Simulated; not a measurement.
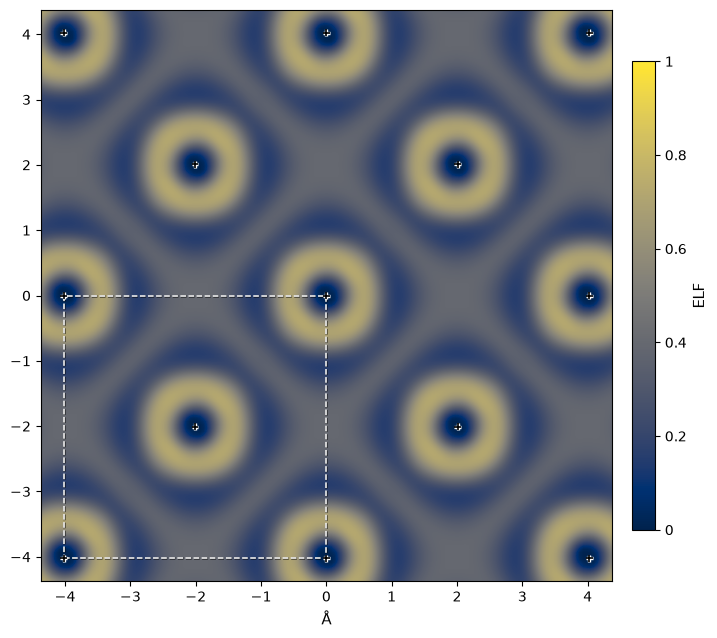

The ELF on a plane through atoms (crosses mark nuclei in the plane).

These are results of DFT PBEsol, scalar-relativistic, plane waves, PAW, not measurements.

Candidates:
A. BaZn, a = 4.21 Å, b = 4.21 Å, c = 4.21 Å, α = 90.00°, β = 90.00°, γ = 90.00°. Space group Pm-3m; a structure from a database of computed crystals, not necessarily the ambient phase; changed on purpose from its base cell (strained, and its atoms moved where the space group lets them); computed pressure about −3 GPa in this cell.
B. W, a = 4.02 Å, b = 4.02 Å, c = 4.02 Å, α = 90.00°, β = 90.00°, γ = 90.00°. Space group Fm-3m; changed on purpose from its base cell (strained, and its atoms moved where the space group lets them); computed pressure about −5 GPa in this cell.
C. HfC, a = 3.48 Å, b = 3.48 Å, c = 5.50 Å, α = 90.00°, β = 90.00°, γ = 120.00°. Space group P6₃/mmc; a structure from a database of computed crystals, not necessarily the ambient phase; changed on purpose from its base cell (strained, and its atoms moved where the space group lets them); computed pressure about −29 GPa in this cell.

Question: Which system is this?

Answer: Candidate B: W on the (001) plane of the conventional cell, which holds W. W–W (2.84 Å): the ELF is about 0.35 at the midpoint.

Run times: 3 timed runs behind this (PBEsol single point) took 6.8 to 34 s of wall time each, on one thread (processor not recorded). Launch command: `dft run input.yaml --threads 1 --pin off --max-ram 1331MiB --backend cpu --events-out ev --progress --plain --runs-dir out`. The program was a development build.
